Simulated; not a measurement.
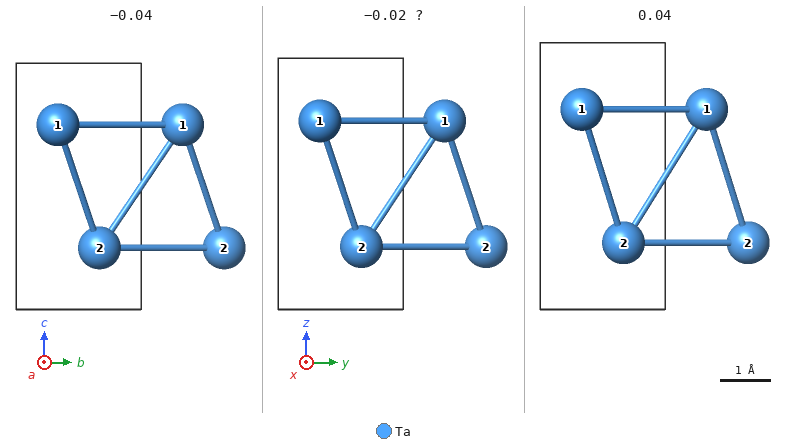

Crystalline Ta (P6_3/mmc): the cell is strained along z alone, with the atoms kept at their fractional coordinates. x, y and z are the Cartesian axes of the input. Style: ball-and-stick. Shown: the cell of the calculation, repeated 2 × 2 × 1 with one cell outlined, along the a axis.

Level of theory: DFT PBEsol, scalar-relativistic, plane waves, PAW. (plane-wave cutoff 420 eV; k-point mesh 18 × 18 × 10; occupations gaussian; smearing width 0.15 eV; no spin polarisation). Energies (free energies at the smearing named) are counted from the cell as listed in its source, which wasn't relaxed.

| strain | energy change (meV/atom) |
| --- | --- |
| −0.040 | −5.4 |
| −0.030 | −9.4 |
| −0.020 | ? |
| −0.010 | −6.6 |
| 0.000 | 0.0 |
| 0.010 | 9.9 |
| 0.020 | 22.8 |
| 0.030 | 38.6 |
| 0.035 | 47.5 |
| 0.040 | 57.1 |

> Estimate the missing energy from the other rows, and compare with the calculation.

A straight line between the two neighbours gives −8.0 meV/atom. A cubic through the four nearest rows (−0.040, −0.030, −0.010, 0.000) gives, with Lagrange weights, (−0.1667)(−5.4) + (0.6667)(−9.4) + (0.6667)(−6.6) + (−0.1667)(0.0) = −9.8 meV/atom. The calculation gives −9.8 meV/atom, so the cubic is right to the digits shown and the straight line 1.8 meV/atom too high, as the curve bends upwards here.

The whole profile:

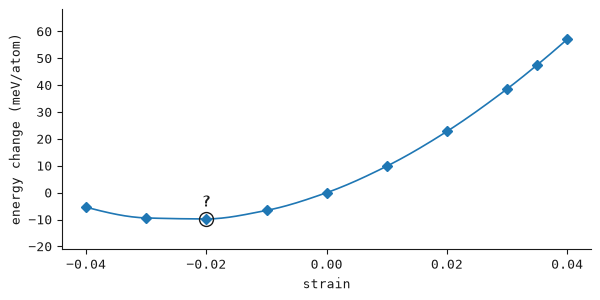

Time and hardware: 10 of the runs behind this (PBEsol single point; inputs of 2 atoms) took 4.7 to 6.6 s of wall time each (median 4.9 s), on one thread of Intel Xeon at 2.7 GHz. Launch command: `dft run input.yaml --threads 1 --pin off --max-ram 2560MiB --backend cpu --events-out ev --progress --plain --runs-dir out`. The hosts were shared, and the program was a development build.
